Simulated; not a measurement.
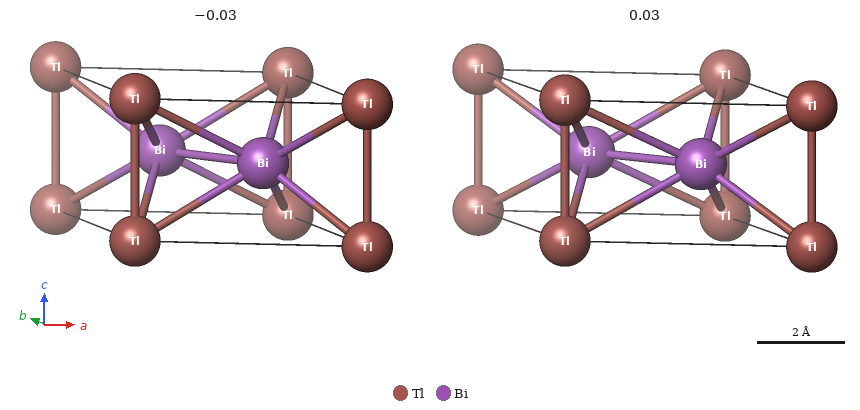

Solid TlBi₂ (set up in P6/mmm), under uniaxial strain along a (b, c and atoms relaxed), with energies (extrapolated to zero smearing) counted from the relaxed crystal, which is the row at zero. The picture shows the first and the last member. Style: ball-and-stick. Shown: the cell of the calculation, slightly off an axis.

Computed with an electronic-structure code: DFT PBEsol, scalar-relativistic, plane waves, PAW. Set-up: plane-wave cutoff 420 eV; k-point mesh 9 × 9 × 12; occupations gaussian; smearing width 0.1 eV; no spin polarisation; force threshold 0.008 eV/Å.

| strain | energy (meV/atom) | a (Å) | b (Å) | c (Å) |
| --- | --- | --- | --- | --- |
| −0.03 | 3.79 | 5.481 | 5.699 | 3.336 |
| −0.015 | ? | ? | ? | ? |
| 0.0 | 0.00 | 5.650 | 5.650 | 3.321 |
| 0.015 | 0.75 | 5.735 | 5.635 | 3.309 |
| 0.03 | 2.93 | 5.820 | 5.621 | 3.301 |

One row is withheld. What does the calculation give there?

A parabola through three neighbouring rows (−0.03, 0.0, 0.015) gives, with Lagrange weights, (0.3333)(3.79) + (1.0000)(0.00) + (−0.3333)(0.75) = 1.01 meV/atom. The calculation gives 0.90 meV/atom (a = 5.565 Å, b = 5.673 Å, c = 3.328 Å). The estimate is 0.11 meV/atom too high. From the first member to the last: Bi–Tl 3.736 → 3.594 Å, Bi–Tl 3.592 → 3.728 Å, Bi–Tl 3.612 → 3.714 Å.

The whole series:

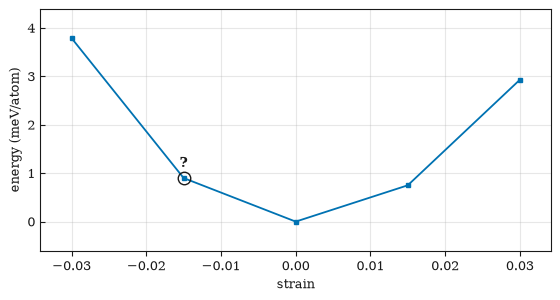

Wall times with 3 atoms in the input, where recorded: PBEsol single point, 12 s; PBEsol cell relaxation (4 runs), 2 min each. They ran on one thread (processor not recorded). Each time covers all that its run computed. The program was a development build.
